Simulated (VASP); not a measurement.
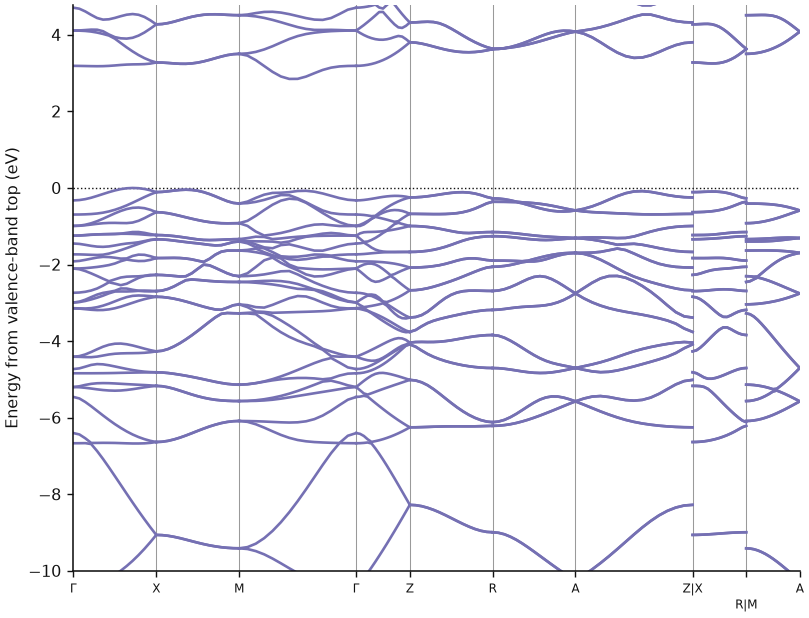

Band structure. Energies are counted from the top of the valence band.

### Which Bravais lattice do the labels of the path belong to?

A primitive tetragonal lattice: the path Γ–X–M–Γ–Z–R–A–Z|X–R|M–A runs through the special points of its Brillouin zone.

System: TeO₂, space group P4_12_12, 12 atoms in the cell.

```cif
data_structure
_symmetry_space_group_name_H-M 'P4_12_12'
_symmetry_Int_Tables_number 92
_cell_length_a 4.8156
_cell_length_b 4.8156
_cell_length_c 7.4392
_cell_angle_alpha 90.000
_cell_angle_beta 90.000
_cell_angle_gamma 90.000
_cell_volume 172.51
loop_
_atom_site_label
_atom_site_type_symbol
_atom_site_symmetry_multiplicity
_atom_site_Wyckoff_symbol
_atom_site_fract_x
_atom_site_fract_y
_atom_site_fract_z
_atom_site_occupancy
Te1 Te 4 a 0.98269 0.98269 0.50000 1
O1 O 8 b 0.75093 0.85825 0.30628 1
```

Level of theory: PBEsol, VASP PAW PBE potentials, release 64 (Te, O), no spin polarisation, no spin-orbit coupling, 4×4×4 k mesh, 520 eV cutoff, Gaussian smearing of 0.02 eV; code VASP 6.6.1.

### Read off the fundamental gap and say whether it is direct.

The material is gapped. The gap along this path is 2.85 eV and indirect, from the valence-band top between Γ and X to the conduction-band bottom between M and Γ; the smallest direct gap is 2.93 eV, between M and Γ.

### What are the direct gaps at M, A and Z?

The direct gaps are 3.91 eV at M, 4.67 eV at A and 4.05 eV at Z.

### How much do the top valence band and the lowest conduction band disperse along the path?

The top valence band spans 0.6 eV and the lowest conduction band 1.2 eV.

The PAW data sets were made with another functional. Spin-orbit coupling is left out, which matters for Te. LDA, GGA and most meta-GGA functionals understate gaps. The cell was derived from a database entry in an earlier step, so it needn't be the measured one.

Cost: the PBEsol band structure behind this (12 atoms in its input) took 7.1 min of wall time on one MPI rank of Intel Xeon Platinum 8488C (Sapphire Rapids). The command was `mpirun -np 1 vasp_std > vasp.out`. The host was shared, so the time is rough.
